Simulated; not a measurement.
**Ti3O4: density, localisation and related maps**

Input file:

```
crystal:
  lattice:
    - [-2.0621795894, 2.0621795894, 4.0790667288]
    - [2.0621795894, -2.0621795894, 4.0790667288]
    - [2.0621795894, 2.0621795894, -4.0790667288]
  atoms:
    - { symbol: Ti, position: [0.25, 0.75, 0.5] }
    - { symbol: Ti, position: [0.5, 0.5, 0.0] }
    - { symbol: Ti, position: [0.75, 0.25, 0.5] }
    - { symbol: O, position: [0.0128584845, 0.5128584845, 0.525716969] }
    - { symbol: O, position: [0.2572583145, 0.2572583145, 0.025716969] }
    - { symbol: O, position: [0.5128584845, 0.0128584845, 0.525716969] }
    - { symbol: O, position: [0.7684586545, 0.7684586545, 0.025716969] }
basis:
  ecutwfc: 500
kpoints:
  mp_grid: { grid: [14, 14, 14] }
hamiltonian:
  xc: r2scan
scf:
  occupations: { method: gaussian, width: 0.15 }
output:
  forces: true
  stress: true
  eigenvalues: true
  write_density: true
  write_potential: true
  elf: true
  volumetric_format: npy
```

Run with:

```sh
dft run input.yaml --threads 2 --pin off --max-ram 5120MiB --backend cpu --events-out ev --progress --plain --runs-dir out
```

Below, planes, directions and counts refer to the conventional cell (a = 5.83 Å, b = 8.16 Å, c = 5.83 Å, α = 90.00°, β = 90.00°, γ = 90.00°).

Space group Fmm2; a structure from a database of computed crystals, not necessarily the ambient phase; changed on purpose from its base cell (all O atoms moved +0.075 Å, as atom 4 along Cartesian [1 1 0]); not relaxed (largest force 1.0 eV/Å); computed without spin polarisation.

Method: DFT r2SCAN, scalar-relativistic, plane waves, PAW.

In a PAW calculation such maps are meaningful between the atoms, not at the nuclei.

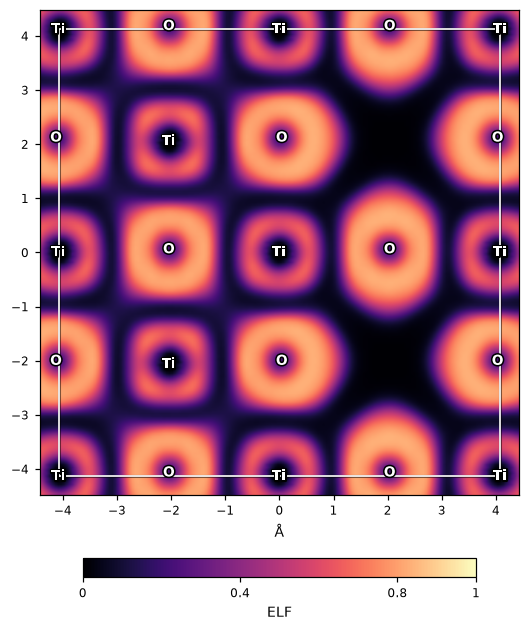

Figure 1. Electron localisation function on the (101) plane of the conventional cell.

**Read the bonding off the picture.**

Atoms in the plane: Ti and O. Ti–O (2.01 Å): the ELF peaks at about 0.80 in the valence shell of O, 0.6 Å from its nucleus, and is about 0.15 at the midpoint (no localised pair shows between them). Ti–Ti (2.90 Å): the ELF is about 0.15 at the midpoint: no localised pair shows between them. Ti–O (2.12 Å): the ELF peaks at about 0.80 in the valence shell of O, 0.6 Å from its nucleus, and is about 0.10 at the midpoint (no shared electron pair shows on this line). The features right at Ti lie inside the PAW spheres, where the map follows smoothed inner orbitals and isn't to be read closely.

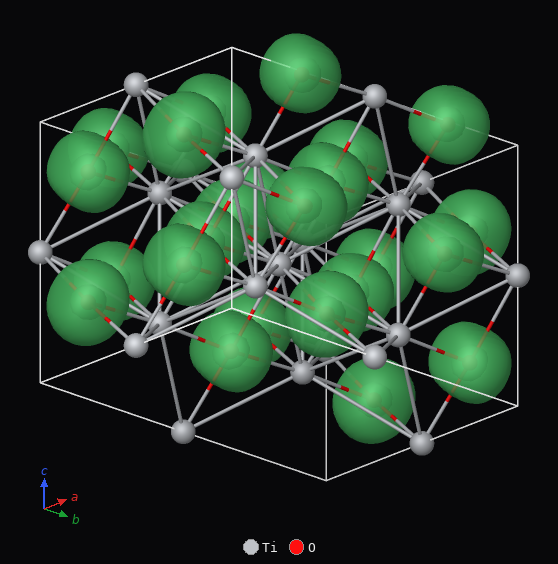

Figure 2. Isosurface of the electron localisation function at 0.7 (green), seen at an oblique angle. Core shells and regions of very low density are left out. Sticks mark near contacts.

**What do the ELF domains correspond to?**

The surface consists of 16 regions wrapped around O (the valence shell of each), counted in one cell of 28 atoms. Regions shared between cells count once.

**Metal or insulator at this level of theory?**

It has no gap at the Fermi level in this calculation; for some compounds with open d or f shells that is a failure of the functional, or of the magnetic order tried, and not a property.

Cost: the r2SCAN single point behind this (7 atoms in its input) took 69 s (wall time) on 2 threads of Intel Xeon 6975P-C (Granite Rapids), with a peak memory of 1.4 GiB. The host was shared with other jobs. The program was a development build.
